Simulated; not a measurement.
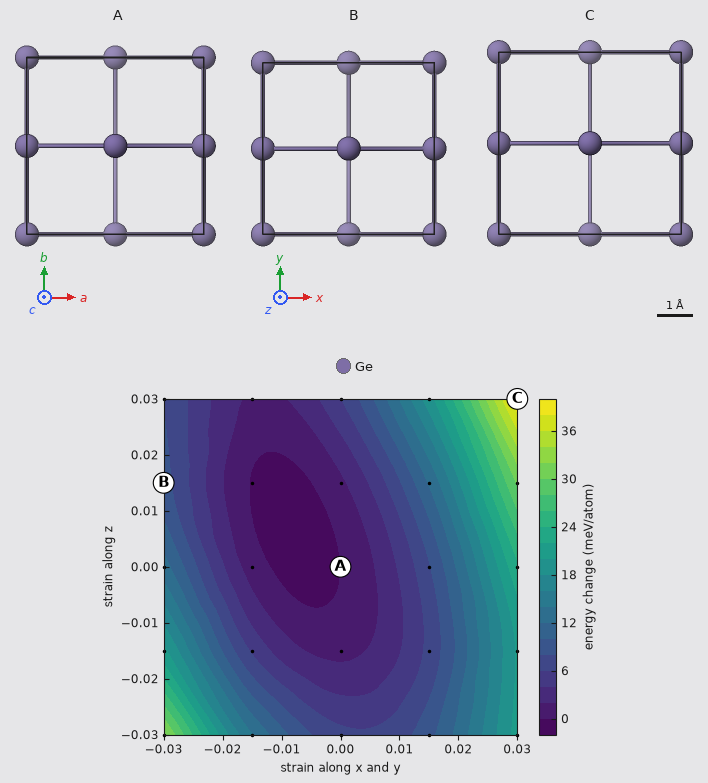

A scan of crystalline Ge (I4_1/amd): the cell is strained equally along x and y and separately along z, with the atoms kept at their fractional coordinates. x, y and z are the Cartesian axes of the input. The map is interpolated between the computed points (dots). The lettered frames are marked on it. A ball-and-stick model of the conventional cell (2 times the calculation's cell), seen along the c axis. Lengths and directions refer to the drawn axes.

All numbers below come from DFT PBEsol, scalar-relativistic, plane waves, PAW. Set-up: plane-wave cutoff 420 eV; k-point mesh 20 × 20 × 20; occupations gaussian; smearing width 0.15 eV; no spin polarisation. Energies (free energies at the smearing named) are counted from the cell as listed in its source, which wasn't relaxed.

Where is the lowest point of the map, and what else does it tell?

In pairs of (strain along x and y; strain along z): the lowest computed point lies at (−0.015, 0.015) (−0.1 meV/atom), the highest at (0.030, 0.030) (39.6 meV/atom). The valley is tilted: raising the in-plane strain is made harder by raising the strain along z. Over the ranges scanned the energy rises more along the first axis, the in-plane strain. The pressure runs from −6.2 GPa at (0.030, 0.030) to 7.8 GPa at (−0.030, −0.030). The frames lie at A (0.000, 0.000): 0.0 meV/atom, B (−0.030, 0.015): 8.8 meV/atom, C (0.030, 0.030): 39.6 meV/atom.

Cost: 25 of the runs behind this (PBEsol single point; inputs of 2 atoms) took 18 to 25 s of wall time each (median 21 s), on one thread of Arm Neoverse V1. Launch command: `dft run input.yaml --threads 1 --pin off --max-ram 2560MiB --backend cpu --events-out ev --progress --plain --runs-dir out`. The hosts were shared, so the times are rough. The program was a development build.
